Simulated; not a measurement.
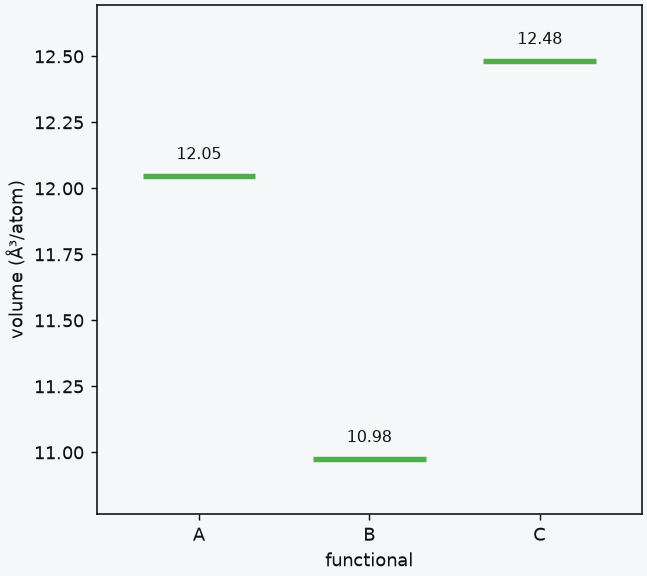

Plotted: volume by functional for NaHF₂, space group R-3m (No. 166). The labels are replaced by letters. In alphabetical order the cases are: LDA; PBE; PBE+D3(BJ).

The given structure:
```
Na H F
1.0
     1.73039    0.99904    4.62304
    -1.73039    0.99904    4.62304
     0.00000   -1.99808    4.62304
Na H F
1 1 2
Direct
  0.00000 0.00000 0.00000
  0.50000 0.50000 0.50000
  0.41753 0.41753 0.41753
  0.58247 0.58247 0.58247
```

Calculation: volume and cell lengths of one structure relaxed by several density functionals; plane waves with PAW datasets, Γ-centred k mesh. All runs: no spin polarisation.

occupations Gaussian; smearing width 0.02 eV.

The space group named is that of the starting cell.

**Which letter stands for which functional?**

A: PBE+D3(BJ) (12.0 Å³/atom); B: LDA (11.0 Å³/atom); C: PBE (12.5 Å³/atom).

Caveats: odd k mesh can miss points on the zone edge.

Timing: 3 of the runs behind this (inputs of 4 atoms) took 6 to 23 s of wall time each, on 1 to 4 threads of Arm Neoverse V1 (where recorded). Some hosts were shared, and the program was a development build.
